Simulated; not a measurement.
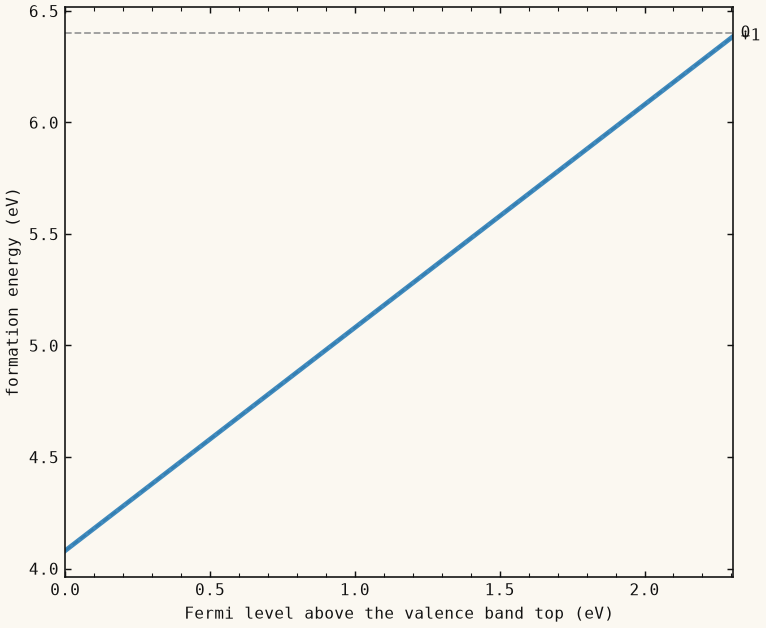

How it was computed, with an electronic-structure code: charge states of a point defect in a periodic supercell, each relaxed, energies over the elements' standard states with the Fermi level at the host's valence band top, point-charge and potential alignment terms added, no band filling term, levels over that top; plane waves with PAW datasets; energies extrapolated to zero smearing. Level: PBE, allowed.

```json
{"setting": "host atoms in supercell", "value": "48"}
{"setting": "wave cutoff", "value": "420 eV"}
{"setting": "k mesh", "value": "2×2×2"}
{"setting": "occupations", "value": "Gaussian"}
{"setting": "smearing width", "value": "0.01 eV"}
{"setting": "k shift", "value": "(0.5, 0.5, 0.5) (mesh steps)"}
{"setting": "start displacement", "value": "0 Å"}
{"setting": "defect kind", "value": "interstitial"}
{"setting": "removed element", "value": "none"}
{"setting": "added element", "value": "Cu"}
{"setting": "defect place", "value": "(0, 0, 0.2083) (fraction of the host cell vector)"}
{"setting": "host gap", "value": "2.307 eV"}
{"setting": "static dielectric xx yy zz", "value": "(10.21, 10.21, 11.38)"}
```

Cell as given: a = 3.092 Å, b = 3.092 Å, c = 5.074 Å, α = 90.00°, β = 90.00°, γ = 120.00°; 4 atoms.

Formation energy of each charge state against the Fermi level for interstitial (added Cu) in SiC. The thick line follows the lowest charge state; the axis spans the host's computed gap.

Of the charges run, +1 is the lowest at every Fermi level in the gap, so no transition level between them lies inside it. Of the charges run, the lowest is +1 at the valence band top, +1 at mid-gap and +1 at the conduction band bottom, 2.31 eV higher. With the Fermi level at mid-gap the formation energy is 5.2 eV against the elements' standard states.

Note: bands overlap; charged cell in a neutralising background; coarse k mesh; narrow smearing for a metal; small supercell; starting moments lost; symmetry that the supercell leaves at the site kept.

Wall time of the runs: PBE single point (48 atoms), 2.6 s on 4 threads of AMD EPYC 9R14 (Zen 4); PBE relaxation (2 runs, 49 atoms), 2.4 to 2.7 min each on 4 threads of Arm Neoverse V1. Launch command: `dft run input.yaml --threads 4 --pin off --max-ram 6144MiB --backend cpu --events-out ev --progress --plain --runs-dir out`. The times give a sense of scale, and aren't a controlled comparison. The machines were shared with other jobs. The program was a development build.
